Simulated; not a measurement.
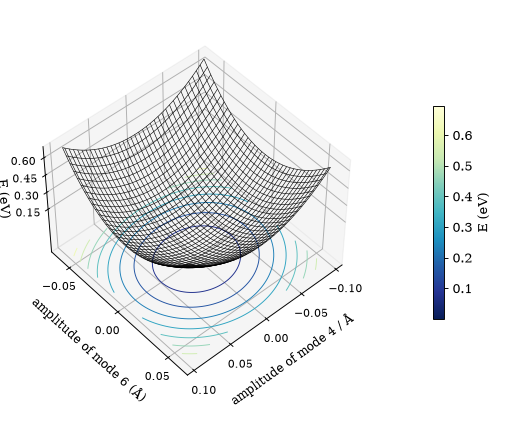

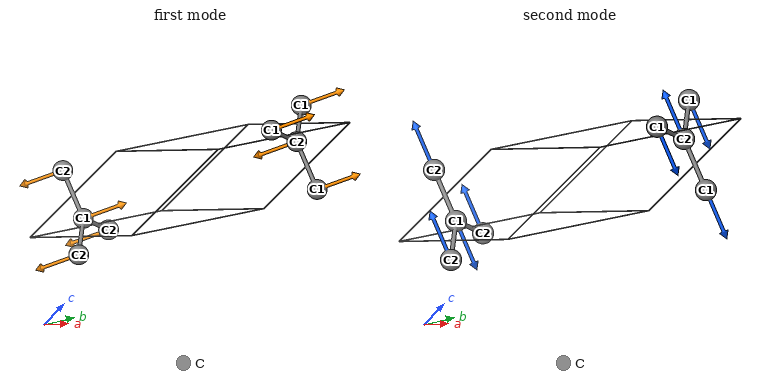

Energy landscape of C (R-3m, No. 166; 2 atoms in the cell). 
- The energy is mapped over two normal modes frozen in (zone-centre modes of the 2-atom cell of this scan).
- The first coordinate is: amplitude of mode 4 (866 cm⁻¹), largest displacement; the second: amplitude of mode 6 (1564 cm⁻¹), largest displacement.
- Nothing is relaxed (the cell and all other modes fixed).
- The scan uses a 9 × 9 grid.
- Points are written as (first, second).
- All energies are given in eV per cell relative to the lowest grid point.
- Theory: DFT PBE+D3(BJ), scalar-relativistic, plane waves, PAW. Settings: cutoff 520 eV, k-mesh 15×15×15, gaussian smearing 0.05 eV, no spin polarisation.

Drawn: a relief with its contours projected below. Between grid points the surface is interpolated. The second picture is the structure at the lowest point

Summarise what can be read from the map.

Answer. The lowest grid point is at (0.000 Å, 0.000 Å). No other kind of well shows on this grid. The highest grid point, (−0.095 Å, −0.060 Å), lies 0.694 eV above the lowest.

The values on the grid:

```
second ↓, first →  −0.095  −0.071  −0.048  −0.024  0.000  0.024  0.048  0.071  0.095
            0.060   0.624   0.504   0.418   0.366  0.349  0.365  0.417  0.502  0.623
            0.045   0.488   0.363   0.273   0.220  0.202  0.219  0.272  0.361  0.486
            0.030   0.385   0.258   0.166   0.111  0.092  0.110  0.165  0.256  0.385
            0.015   0.321   0.192   0.098   0.042  0.024  0.042  0.098  0.191  0.322
            0.000   0.299   0.169   0.075   0.019  0.000  0.019  0.075  0.169  0.300
           −0.015   0.323   0.193   0.099   0.044  0.025  0.043  0.099  0.192  0.323
           −0.030   0.394   0.267   0.175   0.120  0.101  0.119  0.174  0.265  0.393
           −0.045   0.517   0.393   0.305   0.251  0.233  0.250  0.303  0.392  0.516
           −0.060   0.694   0.576   0.492   0.441  0.424  0.441  0.491  0.575  0.693
```

The input of one point:

```yaml
crystal:
  lattice:
    - [1.2324809262, 0.7115731945, 3.360936622]
    - [-1.2324809262, 0.7115731945, 3.360936622]
    - [0.0, -1.4231463891, 3.360936622]
  atoms:
    - { symbol: C, position: [0.1665956179, 0.1665956179, 0.1665956179] }
    - { symbol: C, position: [0.8334043821, 0.8334043821, 0.8334043821] }
basis:
  ecutwfc: 520.0
kpoints:
  mp_grid: { grid: [15, 15, 15] }
hamiltonian:
  xc: pbe
  pseudopotentials: { kind: paw, paw: { folder: soft_1 } }
  dispersion: d3bj
scf:
  occupations: { method: gaussian, width: 0.05 }
output:
  forces: true
  stress: true
  eigenvalues: true
```

Each point was launched as `dft run input.yaml --threads 1 --pin off --max-ram 2048MiB --backend cpu --events-out ev --progress --plain --runs-dir out`. Time for the 81 points that were run: 6.2 min on 1 thread of AMD EPYC 9R45 96-Core Processor (Zen 5), with other jobs on the host.
